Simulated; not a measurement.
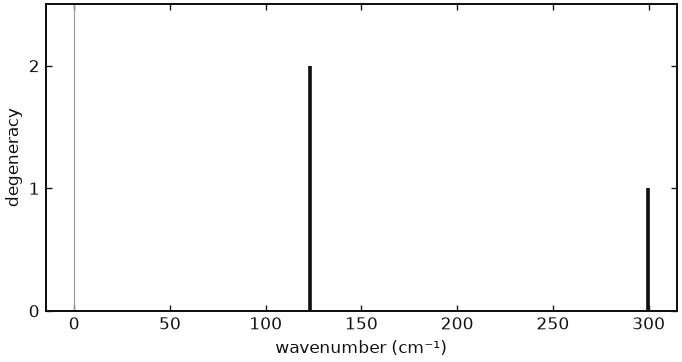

Computed with an electronic-structure code: harmonic phonon frequencies at the zone centre with atoms at rest in the given cell, without the long-range term of polar modes, the three translations left out, imaginary frequencies are negative; plane waves with PAW datasets, Γ-centred k mesh. Level: PBE, no spin polarisation.

| setting | value |
| --- | --- |
| wave cutoff | 420 eV |
| k mesh | 18×18×10 |
| occupations | Fermi–Dirac |
| smearing width | 0.15 eV |
| pressure | 18 GPa |
| phonon method | linear response |

Structure:
```cif
data_structure
_symmetry_space_group_name_H-M 'P 1'
_symmetry_Int_Tables_number 1
_cell_length_a 2.4805
_cell_length_b 2.4805
_cell_length_c 4.0666
_cell_angle_alpha 90.000
_cell_angle_beta 90.000
_cell_angle_gamma 120.000
_cell_volume 21.67
loop_
_atom_site_label
_atom_site_type_symbol
_atom_site_fract_x
_atom_site_fract_y
_atom_site_fract_z
_atom_site_occupancy
Cu1 Cu 0.33333 0.66667 0.25000 1
Cu2 Cu 0.66667 0.33333 0.75000 1
```

Caption: Zone-centre optical phonon frequencies (the three acoustic modes are left out) for Cu, space group P6_3/mmc (No. 194).

No frequency is imaginary, so the structure is stable to these displacements (zone-boundary modes weren't tested here). The highest mode lies at 299.9 cm⁻¹. The optical modes lie at 123.1 (×2), 299.9 cm⁻¹.

Keep in mind: metal sensitive to the k mesh.

Time and hardware: the PBE phonon run behind this took 52 s of wall time on one thread of AMD EPYC 7R43 (Zen 3), with a peak memory of 1.1 GiB. The command was `dft run input.yaml --threads 1 --pin off --max-ram 3072MiB --backend cpu --events-out ev --progress --plain --runs-dir out`. The host was shared, and the program was a development build.
